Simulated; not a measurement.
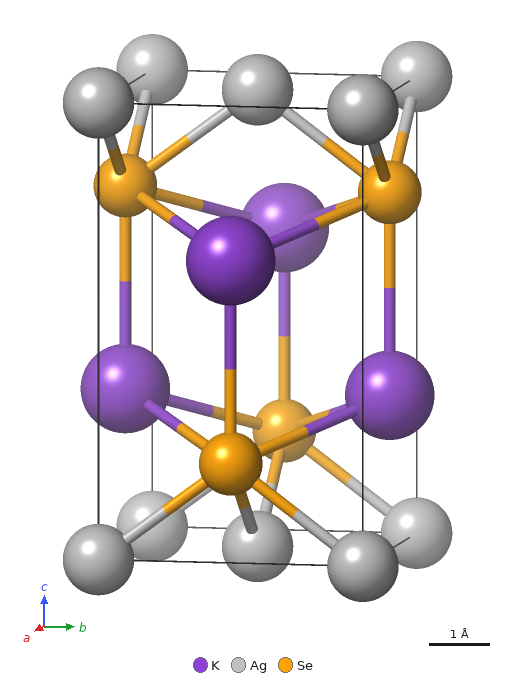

Ball-and-stick model, viewed slightly off an axis. Atoms at the boundary of the conventional unit cell (the box) are drawn once for each face, edge or corner they touch. Cell: a = 4.51 Å, b = 4.51 Å, c = 7.69 Å, α = 90.00°, β = 90.00°, γ = 90.00°.

The cell started as a structure as deposited in the Crystallography Open Database. Earlier steps of the study may have refined or changed the cell and positions. It was the input of a calculation with the program.

Question: Describe the arrangement of the atoms.

Answer: Formula: KAgSe. Its lattice is primitive tetragonal, its space group P4/nmm (No. 129). The arrangement is known as PbFCl type. With Z = 2, the cell contains 2 K, 2 Ag, 2 Se. K bonds to five Se at about 3.3 to 3.4 Å. Each Ag atom is coordinated by four Se in a tetrahedral arrangement at about 2.8 Å. Se is linked to five K and four Ag (about 3.3 to 3.4 Å to K, 2.8 Å to Ag). Some metal-metal contacts may not be counted. With all bonds counted the structure is a three-dimensional framework. Leaving out the bonds to K, what remains is AgSe layers parallel to (001).

Setup: unnamed code, DFT r2SCAN, scalar-relativistic, plane waves, PAW; a kinetic-energy cutoff of 500 eV, k-point mesh 6×6×4, Gaussian smearing of 0.02 eV, no spin polarisation.

Question: Predict the gap.

Answer: A semiconductor at this level, with a gap of 0.94 eV, direct.

Question: List the Bader charges.

Answer: K +0.78 e; Ag +0.24 e; Se -1.02 e.

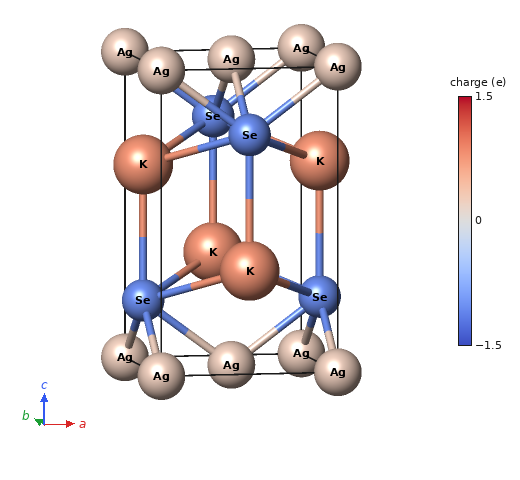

The atoms coloured by those charges. The run's cell of 6 atoms is drawn.

Question: Is this the optimised geometry for these settings?

Answer: Yes. All forces vanish to within 0.01 eV/Å. The pressure is 0.0 GPa, close to zero.

Time and hardware: the r2SCAN single point behind this (6 atoms in its input) needed 2.3 min on one thread of Arm Neoverse V2. Launch command: `dft run input.yaml --threads 1 --pin off --max-ram 2560MiB --backend cpu --events-out ev --progress --plain --runs-dir out`. The host was shared, and the program was a development build.
